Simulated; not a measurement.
Convergence test: the k-point mesh is varied and all else is held.
System: TiSi (Pmm2, 8 atoms in the cell).
Method: DFT PBE, scalar-relativistic, plane waves, PAW; cutoff 420 eV, Gaussian smearing of 0.1 eV.
ΔE is the free energy less its value at the densest setting, 16×10×12.
Dashed lines or grey bands mark the tolerance: 1 meV/atom and 0.005 eV/Å.
On logarithmic panels, open markers lie below the reference value and filled ones above.
The atoms sit off their equilibrium sites.
Values: 1×1×1, 2×2×2, 4×2×2, 4×2×4, 4×4×4, 6×4×4, 8×4×6, 8×6×6, 10×6×8, 12×6×8, 12×8×10 and 16×10×12.

### How do the results converge (to 1 meV/atom and 0.005 eV/Å)?

The free energy is within 1 meV/atom of the densest setting's value from 8×4×6 on. It is off by 180 meV/atom at 1×1×1, 2.2 meV/atom at 4×2×4 and 1.3 meV/atom at 6×4×4. The largest force is within 0.005 eV/Å of the densest setting's value from 12×8×10 on. The agreement at 8×4×6 and 10×6×8 is by chance. It is off by 0.73 eV/Å at 1×1×1, 0.079 eV/Å at 6×4×4 and 0.0076 eV/Å at 12×6×8. The system is metallic at this level.

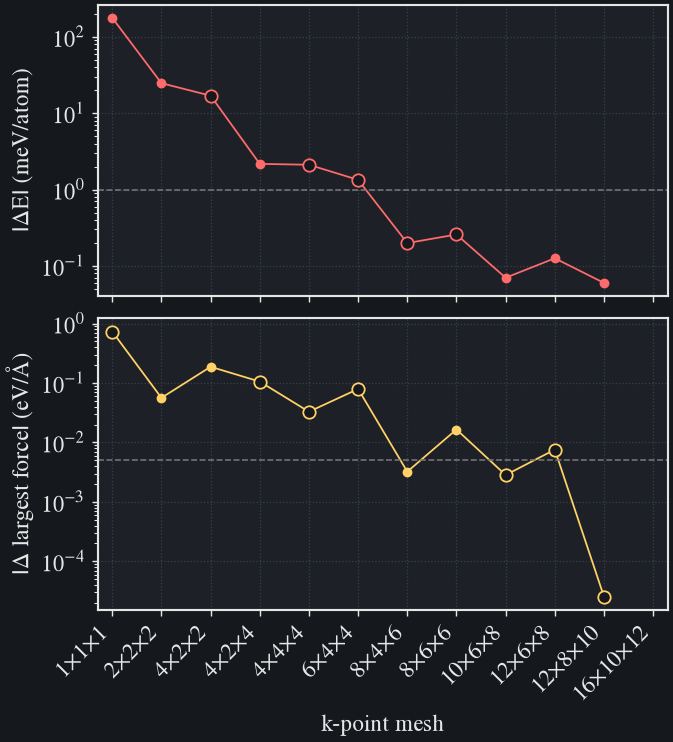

Time and hardware: 12 timed runs behind this (PBE single point; inputs of 8 atoms) took 1.8 s to 2.9 min of wall time each (median 20 s), on 1 to 2 threads of Intel Xeon Platinum 8259CL (Skylake/Cascade Lake) or Intel Xeon at 2.5 GHz (Skylake/Cascade Lake). The hosts were shared, so the times are rough. The program was a development build.
